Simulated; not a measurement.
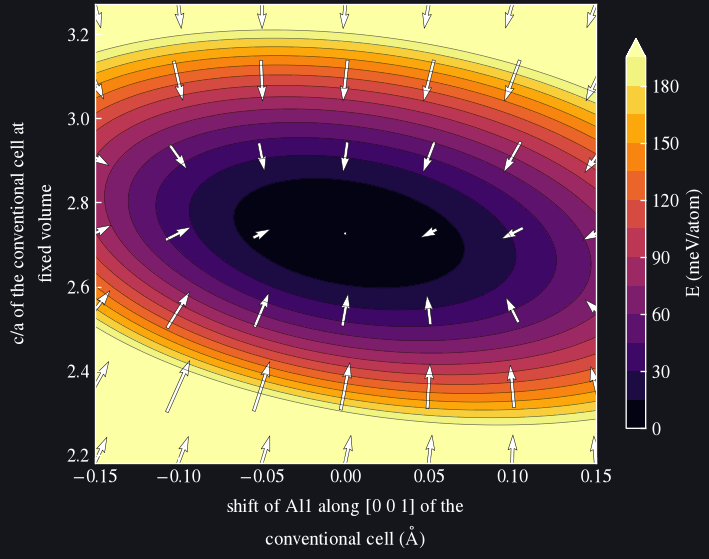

Energy landscape of Al2O3 (R-3c, No. 167; 10 atoms in the cell). The energy is mapped over a free internal coordinate and the cell. Coordinates scanned: (1) shift of Al1 along [0 0 1] of the conventional cell, Cartesian (0 0 1), its symmetry partners moved as symmetry demands (measured in the relaxed cell); (2) c/a of the conventional cell at fixed volume. Nothing is relaxed (all other coordinates fixed). The scan uses a 7 × 7 grid. Points are written as (first, second). Energies are in meV/atom, from the lowest grid point. The calculation used DFT PBEsol, scalar-relativistic, plane waves, PAW. Settings: cutoff 520 eV, k-mesh 6×6×6, gaussian smearing 0.05 eV, no spin polarisation.

The picture shows filled contours, arrows along the force (downhill), their lengths compressed, one colour for all values above the top of the scale. Between grid points the surface is interpolated. 

Q: Describe this landscape.

A: The lowest grid point is at (0.00 Å, 2.726). No other kind of well shows on this grid. The highest grid point, (−0.15 Å, 2.181), lies 603 meV/atom above the lowest. Round the minimum the valley is somewhat tilted: raising the first coordinate shifts the best value of the second coordinate downwards (coupling k₁₂/√(k₁₁k₂₂) about 0.3). The gap on the k-mesh is 6.0 eV at the lowest point and runs from 3.2 to 6.3 eV over the map.

The input of one point:

```yaml
crystal:
  lattice:
    - [2.3866493474, 1.3779326432, 4.3377178304]
    - [-2.3866493474, 1.3779326432, 4.3377178304]
    - [0.0, -2.7558652864, 4.3377178304]
  atoms:
    - { symbol: Al, position: [0.8520350473, 0.8520350473, 0.8520350473] }
    - { symbol: Al, position: [0.6479649527, 0.6479649527, 0.6479649527] }
    - { symbol: Al, position: [0.1479649527, 0.1479649527, 0.1479649527] }
    - { symbol: Al, position: [0.3520350473, 0.3520350473, 0.3520350473] }
    - { symbol: O, position: [0.0558571577, 0.4441428423, 0.75] }
    - { symbol: O, position: [0.75, 0.0558571577, 0.4441428423] }
    - { symbol: O, position: [0.4441428423, 0.75, 0.0558571577] }
    - { symbol: O, position: [0.9441428423, 0.5558571577, 0.25] }
    - { symbol: O, position: [0.25, 0.9441428423, 0.5558571577] }
    - { symbol: O, position: [0.5558571577, 0.25, 0.9441428423] }
basis:
  ecutwfc: 520.0
kpoints:
  mp_grid: { grid: [6, 6, 6] }
hamiltonian:
  xc: pbesol
  pseudopotentials: { kind: paw, paw: { folder: soft_1 } }
scf:
  occupations: { method: gaussian, width: 0.05 }
output:
  forces: true
  stress: true
  eigenvalues: true
```

The whole map (49 points run) took 6.4 min on 2 threads of Arm Neoverse N1, with other jobs on the host.
